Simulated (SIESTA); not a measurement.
# Energy of MnPt$_{3}$ along an even scaling of the cell

System: MnPt$_{3}$ (Pm-3m, 4 atoms in the cell).
Method: Kohn-Sham DFT of a periodic cell, PBEsol, PseudoDojo 0.4 standard, converted to PSML, spin-polarised (SIESTA 5.4.2).

The 7 runs differ only in the geometry, by an even scaling of the cell at fixed fractional positions. The structure derives from an entry of the Crystallography Open Database.

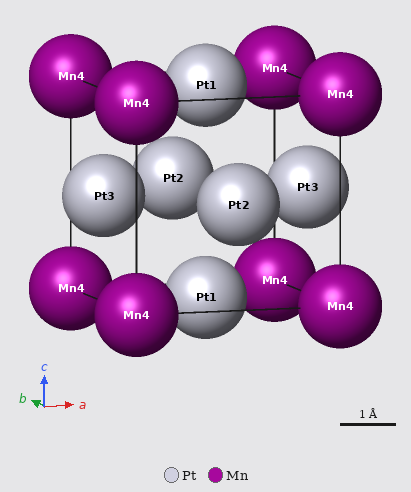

Figure 1. The structure of run 4 (spheres-only view of the cell of the calculation, seen slightly off an axis; atoms are numbered from 1 in the order of the input). An atom can appear more than once, as a periodic image.

### Input of run 4
```
SystemName                      MnPt3
SystemLabel                     MnPt3
NumberOfSpecies                 2
NumberOfAtoms                   4
%block ChemicalSpeciesLabel
  1  78 Pt
  2  25 Mn
%endblock ChemicalSpeciesLabel

LatticeConstant                 1.0 Ang
%block LatticeVectors
     3.9000000000     0.0000000000     0.0000000000
     0.0000000000     3.9000000000     0.0000000000
     0.0000000000     0.0000000000     3.9000000000
%endblock LatticeVectors
AtomicCoordinatesFormat         Fractional
%block AtomicCoordinatesAndAtomicSpecies
     0.5000000000     0.5000000000     0.0000000000  1  Pt
     0.5000000000     0.0000000000     0.5000000000  1  Pt
     0.0000000000     0.5000000000     0.5000000000  1  Pt
     0.0000000000     0.0000000000     0.0000000000  2  Mn
%endblock AtomicCoordinatesAndAtomicSpecies

%block kgrid.MonkhorstPack
    5   0   0  0.0
    0   5   0  0.0
    0   0   5  0.0
%endblock kgrid.MonkhorstPack
XC.Functional                   GGA
XC.Authors                      PBEsol
PAO.BasisSize                   DZP
PAO.EnergyShift                 0.003 Ry
Mesh.Cutoff                     800 Ry
Spin                            polarized
%block DM.InitSpin
    1   0.000
    2   0.000
    3   0.000
    4   4.000
%endblock DM.InitSpin
OccupationFunction              FD
ElectronicTemperature           0.05 eV
MaxSCFIterations                200
SCF.MustConverge                false
SCF.Mixer.Method                Pulay
SCF.Mixer.Weight                0.1
SCF.Mixer.History               10
SCF.DM.Tolerance                5.0e-05
SCF.H.Tolerance                 1.0e-03 eV
WriteForces                     true
Charge.Mulliken                 end
%block PAO.Basis
  Pt 5
  n=5 0 2
    2.732 0.000
  n=6 0 2
    7.268 0.000
  n=5 1 2
    3.260 0.000
  n=6 1 1
    7.268
  n=5 2 2
    5.669 0.000
  Mn 5
  n=3 0 2
    2.738 0.000
  n=4 0 2
    7.595 0.000
  n=3 1 2
    3.070 0.000
  n=4 1 1
    7.595
  n=3 2 2
    5.098 0.000
%endblock PAO.Basis
```

Command:
```bash
siesta MnPt3.fdf > MnPt3.out 2>&1
```

Run 6 differs from it as follows:
```diff
-     3.9000000000     0.0000000000     0.0000000000
-     0.0000000000     3.9000000000     0.0000000000
-     0.0000000000     0.0000000000     3.9000000000
+     3.9513216749     0.0000000000     0.0000000000
+     0.0000000000     3.9513216749     0.0000000000
+     0.0000000000     0.0000000000     3.9513216749
```

### Results, with one run withheld

```tsv
run	volume per atom (Å³)	free energy per atom, from the lowest run given (meV)	pressure (GPa)
1	13.940	28.34	13.89
2	14.237	8.74	7.52
3	14.533	0.00	1.97
4	14.830	1.24	−3.12
5	15.126	10.76	−7.10
6	15.423	?	?
7	15.720	50.91	−14.30
```

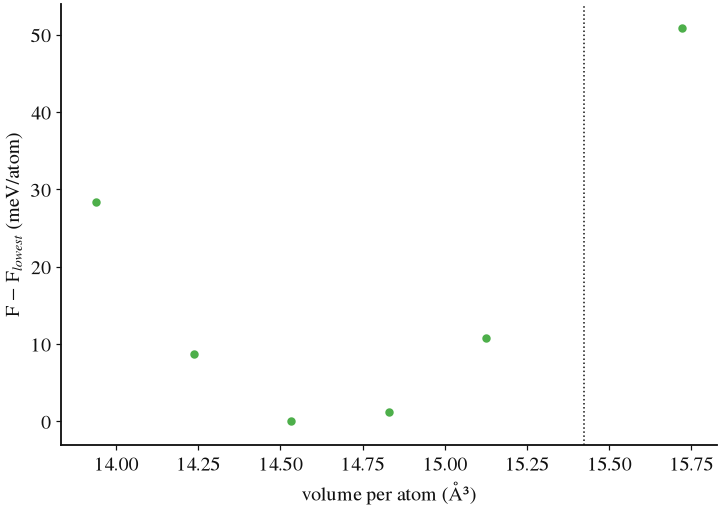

Figure 2. Free energy per atom of the runs given; the dotted line marks run 6.

Fit the runs given and predict run 6.

A cubic polynomial in V^(−2/3) (the Birch–Murnaghan form), fitted to the 6 runs given, misses them by at most 0.10 meV per atom. With x = V^(−2/3) − 0.16655 Å⁻², it reads F = −0.30337 − 938.32 x + 8.9479e+05 x² + 4.9873e+06 x³ (meV per atom). At run 6 it gives 27.64 meV per atom, and the run itself gives 27.50. The slope of the fit gives a pressure −dF/dV of −10.92 GPa there, and the run prints −10.92 GPa. The fit has its minimum at 14.643 Å³ per atom, where V d²F/dV² gives 245 GPa: the bulk modulus at this level, since symmetry fixes the shape and the positions.

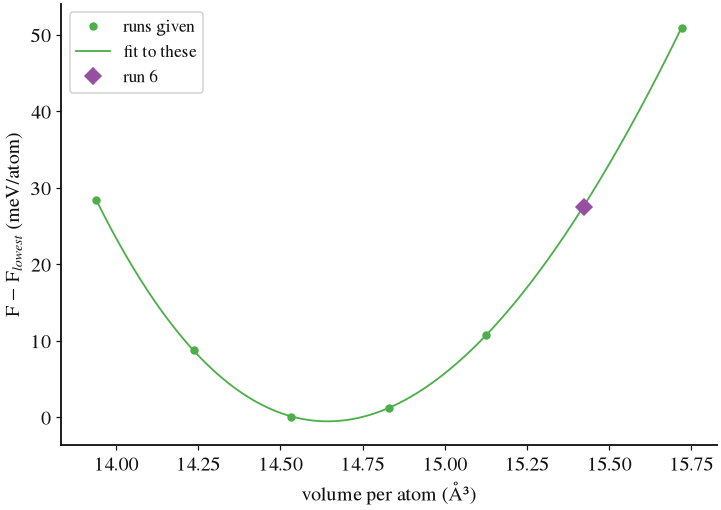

Figure 3. The fit and the withheld run.

### Some lines of the output (run 6)
```
[...]
outcell: Cell volume (Ang**3)        :     61.6918
stepf: Fermi-Dirac step function
siesta: Etot    =    -13608.862550
siesta: FreeEng =    -13608.886963
        iscf     Eharris(eV)        E_KS(eV)     FreeEng(eV)     dDmax    Ef(eV) dHmax(eV)
siesta: E_KS(eV) =           -13617.5962
siesta: E_KS - E_eggbox =    -13617.5962
siesta: Etot    =    -13617.596169
siesta: FreeEng =    -13617.636167
siesta:         Fermi =      -3.904586
siesta: Cell volume =         61.691760 Ang**3
    Orbital volume contribution        =           3.700180 eV
```

Notes: Points of doubt noted for this run: mulliken charges of long orbitals. Spin–orbit coupling is left out, which matters for Pt. With a small basis of atomic orbitals these values can differ much from converged plane-wave results.

Time and hardware: 7 timed runs behind this (PBEsol single point; inputs of 4 atoms) needed 3.1 to 3.6 min of wall time each (median 3.5 min), on one thread of Arm Neoverse V1. Launch command of the longest: `siesta < MnPt3.fdf > MnPt3.out 2>&1`. The hosts were shared, so the times are rough.
